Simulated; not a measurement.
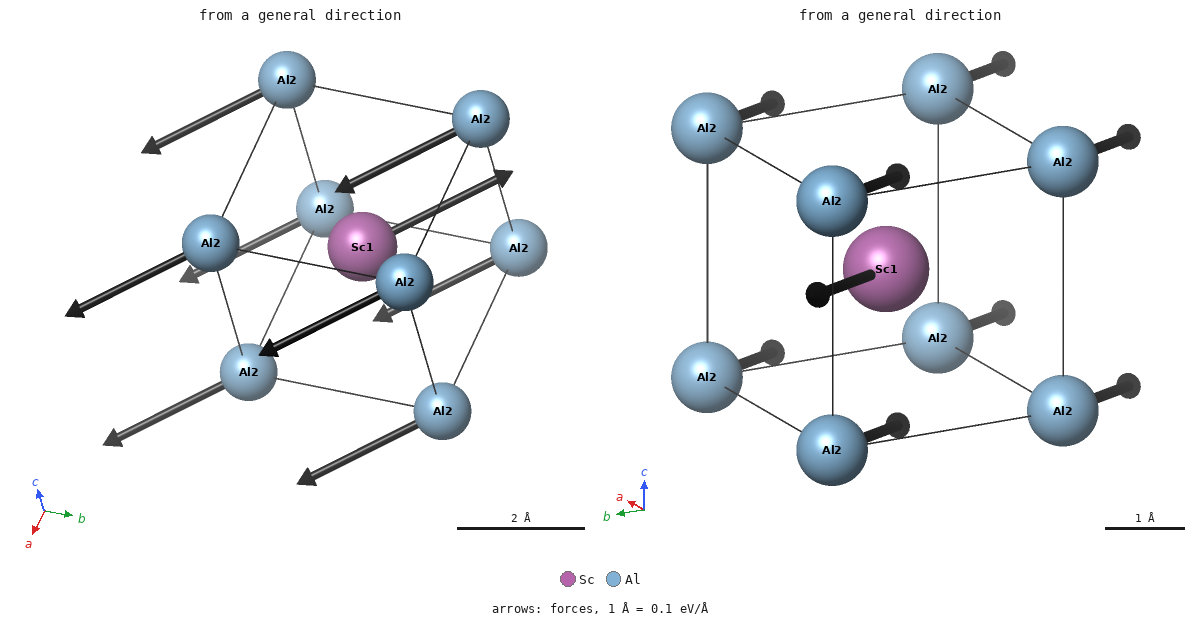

A spheres-only picture of a crystal structure, seen from two general directions. The simulation cell is drawn as a box. The arrows are the computed forces on the atoms.

System: ScAl. Setup: DFT PBEsol, scalar-relativistic, plane waves, PAW; plane-wave cutoff 420 eV, k-points on a 10×10×10 grid, Gaussian smearing of 0.15 eV, no spin polarisation.

**Is this an equilibrium geometry?**

No. The atoms still feel forces of up to about 0.22 eV/Å, far above a usual threshold of 0.01 to 0.03 eV/Å.

**On which atom is the force largest?**

Sc1 and Al2, about 0.22 eV/Å.

The structure was taken from a structure listed in the Materials Project. The cell was then strained or its atoms displaced on purpose. It went into a calculation with the program.

Timing: the PBEsol single point behind this (2 atoms in its input) took 3.5 s (wall time) on 2 threads of AMD EPYC 9R45 (Zen 5), with a peak memory of 0.61 GiB. The host was shared, and the program was a development build.
